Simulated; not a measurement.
Take the following structure.

```
CELL_PARAMETERS angstrom
5.89745 0.00000 0.00000
0.00000 5.89745 0.00000
0.00000 0.00000 8.38019
ATOMIC_POSITIONS crystal
Ba 0.00000 0.50000 0.25000
Ba 0.50000 0.00000 0.25000
Zr 0.00000 0.00000 0.00000
Zr 0.50000 0.50000 0.00000
O 0.50000 0.50000 0.25000
O 0.00000 0.00000 0.25000
O 0.72620 0.22620 0.00000
O 0.27380 0.77380 0.00000
O 0.77380 0.72620 0.00000
O 0.22620 0.27380 0.00000
Ba 0.50000 0.00000 0.75000
Ba 0.00000 0.50000 0.75000
Zr 0.50000 0.50000 0.50000
Zr 0.00000 0.00000 0.50000
O 0.00000 0.00000 0.75000
O 0.50000 0.50000 0.75000
O 0.22620 0.72620 0.50000
O 0.77380 0.27380 0.50000
O 0.27380 0.22620 0.50000
O 0.72620 0.77380 0.50000
```

Describe what this structure looks like.

The material is BaZrO3. The atoms follow space group I4/mcm (No. 140); the Bravais lattice is body-centred tetragonal. It has 20 atoms to the cell (4 Ba, 4 Zr, 12 O). Around each Ba lie twelve O in a distorted cuboctahedral arrangement at 2.82 to 3.10 Å. Each Zr is bonded to six O in an octahedral arrangement at 2.09 Å. O is linked to four Ba and two Zr in a distorted octahedral arrangement (2.82 to 3.10 Å to Ba, 2.09 Å to Zr). The bonds build a three-dimensional framework.

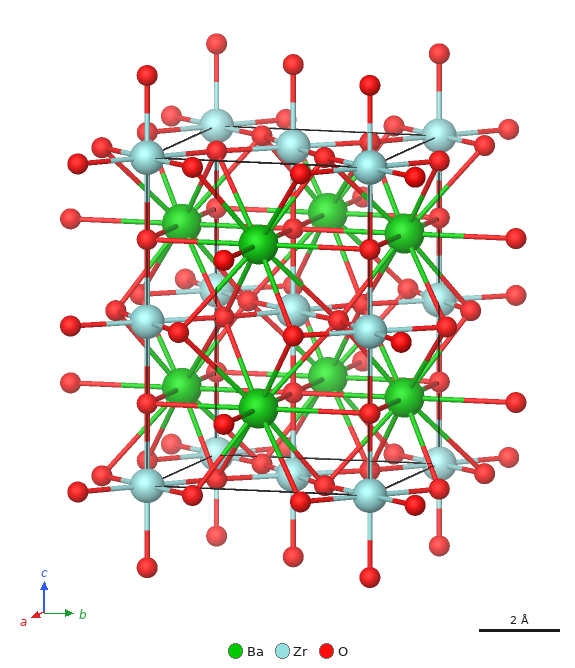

This ball-and-stick model is shown slightly off an axis. Lines trace the edges of the conventional unit cell. Some neighbours outside the box are added. Colours: barium green, zirconium light teal, oxygen red.

The structure comes from a structure listed in the Materials Project. A relaxation with the program, DFT, PBEsol, plane waves, PAW gave the geometry drawn.

Timing: the PBEsol relaxation behind this (10 atoms in its input) took 38 s (wall time) on 4 threads of Intel Xeon Platinum 8259CL (Skylake/Cascade Lake), with a peak memory of 0.72 GiB. Launch command: `dft run input.yaml --threads 4 --pin off --max-ram 4608MiB --backend cpu --events-out ev --progress --plain --runs-dir out`. The host was shared, and the program was a development build.
